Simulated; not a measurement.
Single-point calculation, with input and output: TaN

- system: TaN (Fm-3m, 2 atoms in the cell)
- method: DFT r2SCAN, scalar-relativistic, plane waves, PAW, no spin polarisation

The structure derives from an entry of the Crystallography Open Database. Figures and captions count atoms from 1; the log counts them from 0 in places.

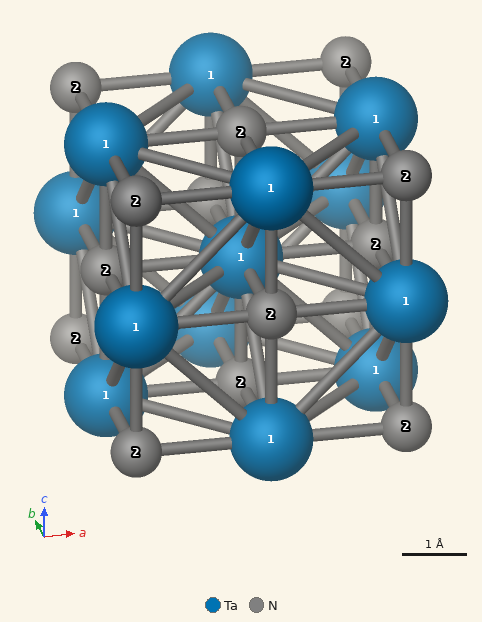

*The structure (ball-and-stick view of the cell 4 times as large as that of the calculation, set on its symmetry axes, seen at an oblique angle; atoms are numbered from 1 in the order of the input). An atom can appear more than once, as a periodic image.*

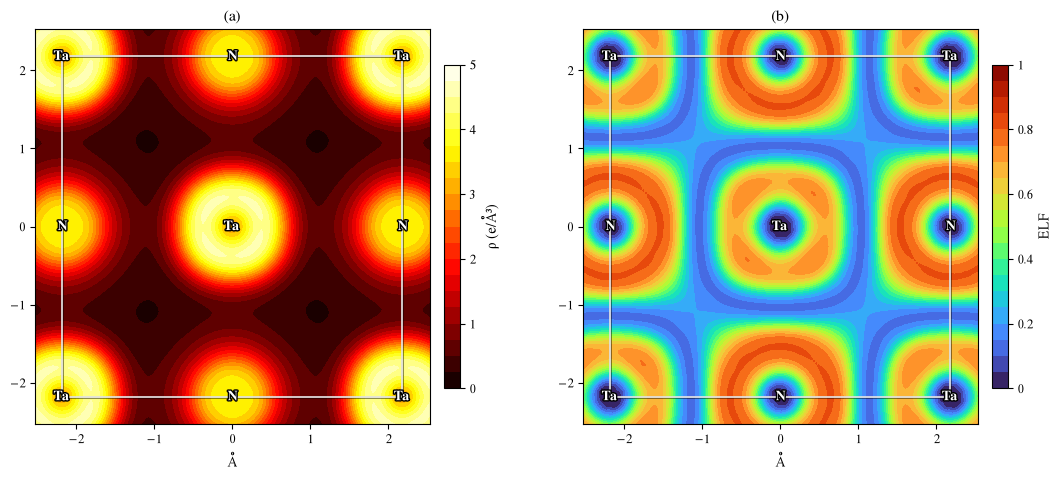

*(a) valence pseudo-density; (b) electron localisation function on the (100) plane of the conventional cell.*

Ta–N (2.18 Å): ρ is about 0.55 e/Å³ halfway; the ELF is about 0.15 at the midpoint; no shared pair; the contact is polar. Ta–Ta (3.08 Å): ρ is about 0.24 e/Å³ halfway; the ELF is about 0.20 at the midpoint (no shared electron pair). Away from the nuclei the density in this plane falls to 0.24 e/Å³ at its lowest. The strong features right at Ta lie inside the PAW spheres (semicore, d or f shells) and say nothing about bonding. The plotted fields are those of the smooth pseudo-waves, so they aren't physical inside the PAW spheres.

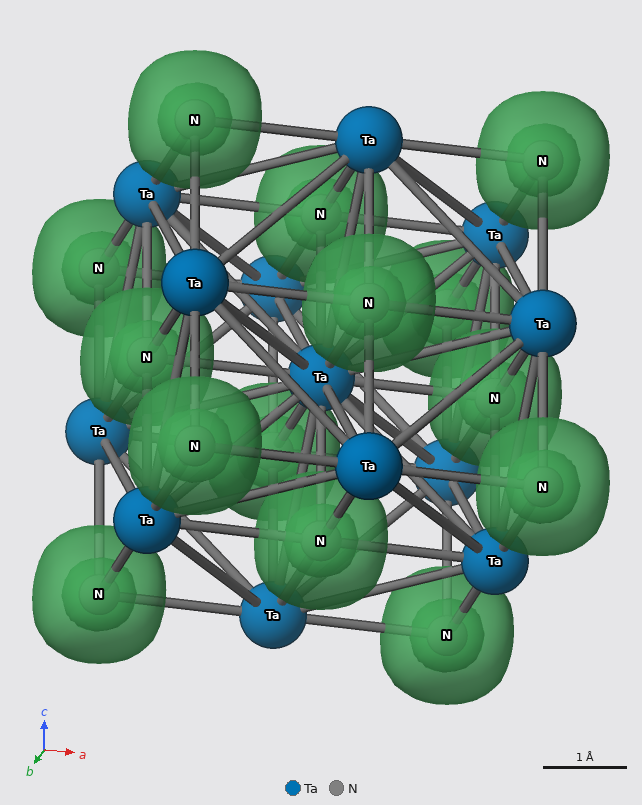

*Isosurface of the electron localisation function at 0.7 (green), seen at an oblique angle. Only the valence region is drawn (cores and ρ < 0.01 e/Å³ removed). Sticks mark near contacts. The outline is the cell set on symmetry axes.*

Along the contacts the grid gives the following. Ta–N (2.18 Å): the ELF is about 0.15 at the midpoint; a polar contact without a shared pair, in a metal. Ta–Ta (3.08 Å): the ELF is about 0.20 at the midpoint; no shared electron pair.

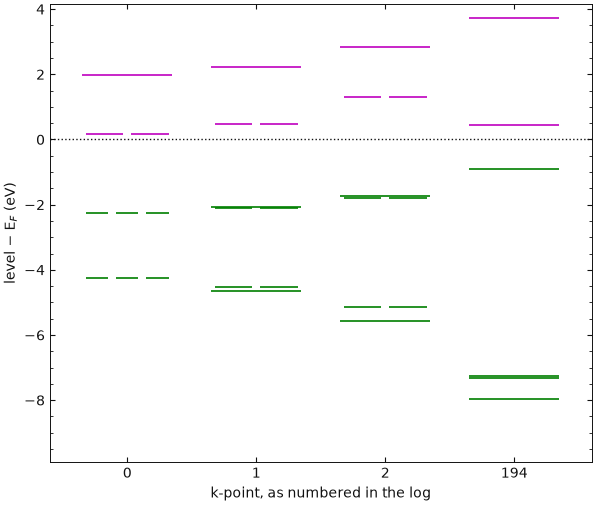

*Kohn–Sham levels near the Fermi level (dotted) at the few k-points that the log prints; levels within 0.02 eV of each other stand side by side.*

The system is metallic on the full mesh.

The input that produced these results follows, with the program's output.

## The input
```yaml
crystal:
  lattice:
    - [0.0, 2.179, 2.179]
    - [2.179, 0.0, 2.179]
    - [2.179, 2.179, 0.0]
  atoms:
    - { symbol: Ta, position: [0.5, 0.5, 0.5] }
    - { symbol: "N", position: [0.0, 0.0, 0.0] }
basis:
  ecutwfc: 500
kpoints:
  mp_grid: { grid: [18, 18, 18] }
hamiltonian:
  xc: r2scan
scf:
  occupations: { method: gaussian, width: 0.15 }
output:
  forces: true
  stress: true
  eigenvalues: true
  write_density: true
  write_potential: true
  elf: true
  volumetric_format: npy
```

Launched with:
```bash
dft run input.yaml --threads 1 --pin off --max-ram 2560MiB --backend cpu --events-out ev --progress --plain --runs-dir out
```

## What the program printed
```
Engine: dft, x86_64-unknown-linux-gnu
Pseudopotentials: kind: paw
Pseudopotential: Ta, paw, valence charge 13, recommended cutoff 500 eV (meta_gga), Ta.paw
Pseudopotential: N, paw, valence charge 5, recommended cutoff 500 eV (meta_gga), N.paw
Functional definition: r2SCAN
  parameter k0 = 0.174
  parameter k1 = 0.065
  parameter a1 = 4.9479
  exchange = r2scan_x(k0 = k0, k1 = k1, a1 = a1)
  correlation = r2scan_c
Crystal: 2 atoms, lattice volume = 20.692 Å³
Basis set: ecut = 500 eV, 531 PW (Γ), exchange–correlation on 96×96×96 points (64 copies of the dense FFT grid, shifted against one another)
Bands: 13, of which v1, the nominal top of the filled ones, is band 9 counted from 1 (8 counted from 0)
Symmetry: 48 space group operations
Space group: Fm-3m (ITA 225), of the structure as read, at distance tolerance 2.7e-5 Å
k-points: 195 of 5832
Non-local potential: Ta, projectors of the file, l = 0: 3, l = 1: 2, l = 2: 2, l = 3: 1
Non-local potential: N, projectors of the file, l = 0: 2, l = 1: 2, l = 2: 1
PAW form: soft (Blöchl's): semilocal exchange-correlation on the pseudo side does not see the compensation charge
PAW frozen core: Ta, regenerated for the run's functional (the file was generated under x = pbe(κ = 0.804, μ = 0.2195149727645171), c = pbe(β = 0.06672455060314922))
PAW frozen core: N, regenerated for the run's functional (the file was generated under x = pbe(κ = 0.804, μ = 0.2195149727645171), c = pbe(β = 0.06672455060314922))
PAW one-centre angular grid: Ta, 590 points (default); XC on 160 Gauss nodes
PAW one-centre angular grid: N, 302 points (default); XC on 160 Gauss nodes
Initial density: superposition of atomic densities (neutral atoms: chi_scale 0, normalization atom), corrected by the library's trained network
Initial wavefunctions: pseudopotential atomic-orbital guess
Functional: x = r2scan, c = r2scan; τ floored in thin density (d = 2e-4 eV/Å³)
SCF iter   1: F=—  HF=-10330.966855 eV  |F-HF|=—  |Δ(HF+E_count)|=         —  Δρ=7.31e-3  dr2=3.41e-3  dr2_τ=1.44e-1  ethr=1.77e-3  ⟨swp⟩=5.5  Hψ=31677  notcnv=0  defer=33
automatic band count: the SCF goes on with 17 bands, as 13 were too few: the levels above may hold too much charge
preconditioner: auto → none  [metal: Δε(μ)=0.033 eV  Ē_g=16.780 eV  σ=0.150 eV  W_gap=0.12  n_scr=8 (ndim 8)  ℏωp=25.8 eV  f_vac=0.000  D(μ)=0.81/eV (n_scr^D=8)  sad-step TF]
SCF iter   2: F=—  HF=-10331.043041 eV  |F-HF|=—  |Δ(HF+E_count)|=   7.62e-2  Δρ=6.25e-3  dr2=5.18e-3  dr2_τ=3.21e-4  ethr=1.89e-5  ⟨swp⟩=2.0  Hψ=7557  notcnv=0  defer=471
SCF iter   3: F=—  HF=-10331.043297 eV  |F-HF|=—  |Δ(HF+E_count)|=   2.56e-4  Δρ=3.74e-3  dr2=9.13e-4  dr2_τ=1.85e-4  ethr=1.89e-5  ⟨swp⟩=2.1  Hψ=3621  notcnv=0  defer=471
SCF iter   4: F=—  HF=-10331.043921 eV  |F-HF|=—  |Δ(HF+E_count)|=   6.24e-4  Δρ=1.69e-3  dr2=4.77e-4  dr2_τ=4.82e-5  ethr=5.07e-6  ⟨swp⟩=2.1  Hψ=4042  notcnv=0  defer=471
SCF iter   5: F=—  HF=-10331.043866 eV  |F-HF|=—  |Δ(HF+E_count)|=   5.53e-5  Δρ=1.01e-3  dr2=2.34e-4  dr2_τ=7.85e-6  ethr=2.65e-6  ⟨swp⟩=1.0  Hψ=2830  notcnv=0  defer=471
SCF iter   6: F=—  HF=-10331.043824 eV  |F-HF|=—  |Δ(HF+E_count)|=   4.20e-5  Δρ=3.55e-4  dr2=3.01e-5  dr2_τ=8.36e-7  ethr=1.30e-6  ⟨swp⟩=1.4  Hψ=3059  notcnv=0  defer=471
SCF iter   7: F=—  HF=-10331.043819 eV  |F-HF|=—  |Δ(HF+E_count)|=   4.51e-6  Δρ=8.03e-5  dr2=1.44e-6  dr2_τ=4.43e-8  ethr=1.67e-7  ⟨swp⟩=2.0  Hψ=3464  notcnv=0  defer=471
SCF iter   8: F=-10331.043819 eV  HF=-10331.043819 eV  |F-HF|=3.09e-8  |Δ(HF+E_count)|=   9.45e-8  Δρ=1.63e-5  dr2=5.77e-8  dr2_τ=2.60e-9  ethr=5.56e-10  ⟨swp⟩=11.5  Hψ=21745  notcnv=0
SCF 1 converged in 8 iterations: F = -10331.043819 eV  dr2 = 5.77e-8
  greatest PAW one-centre occupation: 0.998 electrons in one spin orbital (limit 2), on the Ta atom at site 0 (counted from 0), in its partial waves of l = 0
SCF converged after 8 iterations
Free energy (F): -10331.043819 eV
Harris-Foulkes:  -10331.043819 eV  (|F-HF|=3.09e-8)
Internal energy: -10331.034781 eV  (E = F + TS)
E sigma→0 (E₀):  -10331.039300 eV
Entropy (-TS):   -0.009038 eV (-4.519 meV/atom)
Fermi energy:    22.431792 eV
--- Per-component energies (eV) ---
  E_band       = -49.486178
  E_kinetic    = 505.207073
  E_local      = -565.848315  (includes V_loc(G=0)·N_el)
  E_nonlocal   = 60.131418
  E_hartree    = 192.869568
  E_xc         = -266.450628
  E_vxc        = -309.629748  (∫ρ·V_xc dr)
  E_paw        = -8552.637584  (= ΣΔE_a)
  E_vpaw       = -141.084908  (= ΣTr[D̂ρ^β])
  E_aug_tail   = 0.000078  (compensation charges beyond the density's cutoff)
  E_vtau       = 15.997264  (kinetic-family band-sum trace: ∫τ·v_τ [+ j·A + Jᵃ·Aᵃ] dr)
  E_ewald      = -1703.520548
  E_core_change = -0.785845  (= ΣΔE_core)
  E_smearing   = -0.009038  (= −TS)
  E_closure    = 0.000000  (closes the sum)
  Σ components = -10331.043819   (vs F -10331.043819, Δ=0.00e0)
--- Forces (eV/Å), atoms counted from 1 ---
  atom   1  Ta     0.00000000    -0.00000000     0.00000000
  atom   2  N     -0.00000000    -0.00000000    -0.00000000
  max |Σ_I F_I| component: 2.90e-29 eV/Å
--- Stress (GPa, compression-positive) ---
        9.785909       0.000000      -0.000000
       -0.000000       9.785909       0.000000
       -0.000000       0.000000       9.785909
  P = ⅓ Tr σ = 9.7859 GPa (97.859 kbar)
--- Band table (eV; the first three rows and the last of 195) ---
  k-point 0: bands = ["-49.0266", "-14.6059", "-14.6059", "-14.6059", "2.2016", "18.1852", "18.1852", "18.1852", "20.1834", "20.1834", "20.1834", "22.5996", "22.5996", "24.4126", "32.1034", "47.5566", "47.5566"]
  k-point 1: bands = ["-49.0246", "-14.6380", "-14.6086", "-14.6086", "2.2808", "17.7686", "17.9064", "17.9064", "20.3160", "20.3160", "20.3734", "22.9220", "22.9220", "24.6486", "32.3474", "46.4028", "47.0167"]
  k-point 2: bands = ["-49.0186", "-14.7292", "-14.6164", "-14.6164", "2.5114", "16.8605", "17.2845", "17.2845", "20.6368", "20.6368", "20.6960", "23.7441", "23.7441", "25.2759", "33.0358", "44.4415", "45.6769"]
  k-point 194: bands = ["-48.9351", "-15.2208", "-15.1343", "-14.9570", "4.1025", "14.4755", "15.1017", "15.1673", "21.5270", "22.8684", "26.1502", "26.7974", "27.5158", "33.2666", "34.6016", "35.7940", "38.9212"]
```

## Summary

- outcome: converged
- space group (tolerance 0.01 Å): Fm-3m (225)
- electrons treated: 18
- free energy: −10331.0438 eV
- Fermi energy: 22.432 eV
- gap on the k-point mesh: none (metallic)
- pressure: 9.79 GPa
- largest force (length of the vector): under 0.001 eV/Å
- hardware: 1 thread of Intel Xeon @ 2.50GHz (Skylake/Cascade Lake), 189 GiB of memory available, shared host
- wall time: 22 s
- peak memory: 0.45 GiB

## Remarks

Spin–orbit coupling is left out, which matters for Ta. The cell is under a pressure of 9.8 GPa at this level, so it is not at its volume of zero pressure.
